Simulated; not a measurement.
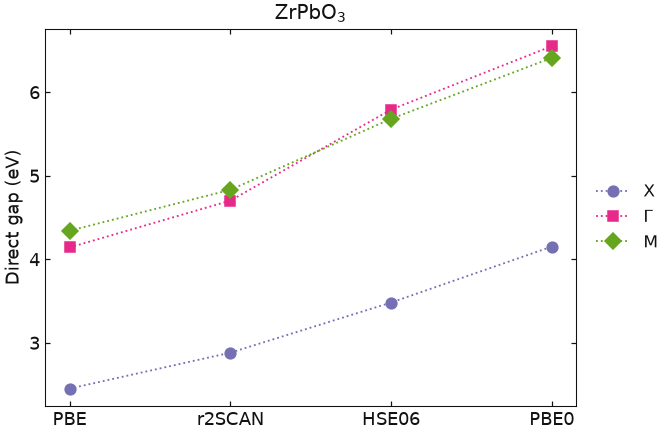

Direct gap at each named k point, by several methods on one cell of cubic perovskite-type ZrPbO₃, space group Pm-3m, 5 atoms in the cell, relaxed with r2SCAN; cubic a = 4.160 Å. All runs are without spin-orbit coupling and carry no moments. In some of the methods the smallest gap is indirect or lies off these points.

Q: Does HSE06 open these direct gaps by one amount over PBE?

A: The shifts are +1.03 eV at X, +1.65 eV at Γ and +1.34 eV at M, and at points that aren't plotted +1.50 eV (R): over the named points that both runs hold, a spread of 0.62 eV on a mean of 1.38 eV, so one shift doesn't describe them.

Q: How do the methods rank at X?

A: From low to high: PBE 2.45, r2SCAN 2.88, HSE06 3.48, PBE0 4.15 eV.

```
method  program  X (eV)  Γ (eV)  M (eV)
   PBE  unnamed    2.45    4.14    4.34
r2SCAN  unnamed    2.88    4.70    4.83
 HSE06  unnamed    3.48    5.79    5.68
  PBE0  unnamed    4.15    6.55    6.41
```

Settings. PBE: built-in PAW set, 6×6×6 k mesh, 420 eV cutoff, Fermi-Dirac smearing of 0.02 eV. r2SCAN: built-in PAW set, 6×6×6 k mesh, 500 eV cutoff, fixed occupations. HSE06: built-in PAW set, 4×4×4 k mesh, 420 eV cutoff, fixed occupations. PBE0: built-in PAW set, 4×4×4 k mesh, 420 eV cutoff, fixed occupations.

Spin-orbit coupling is left out, which matters for Pb. ZrPbO3 is cubic only at high temperature; at room temperature it is distorted. r2SCAN, HSE06 and PBE0: the PAW data sets were made with another functional. HSE06 and PBE0: the k mesh is thin for exact exchange. Over all k points computed the smallest gap is 2.39 eV in PBE, from the valence top at M to the conduction bottom at X.

Wall-clock times with 5 atoms in the input: PBE band structure, 1.4 s; r2SCAN single point, 1.9 s; PBE0 single point, 28 s; HSE06 single point, 28 s. They ran on 4 threads of Arm Neoverse V2. Launch command: `dft run input.yaml --threads 4 --pin off --max-ram 6451MiB --backend cpu --events-out ev --progress --plain --runs-dir out`. This isn't a like-for-like benchmark. The hosts were shared, and the program was a development build.
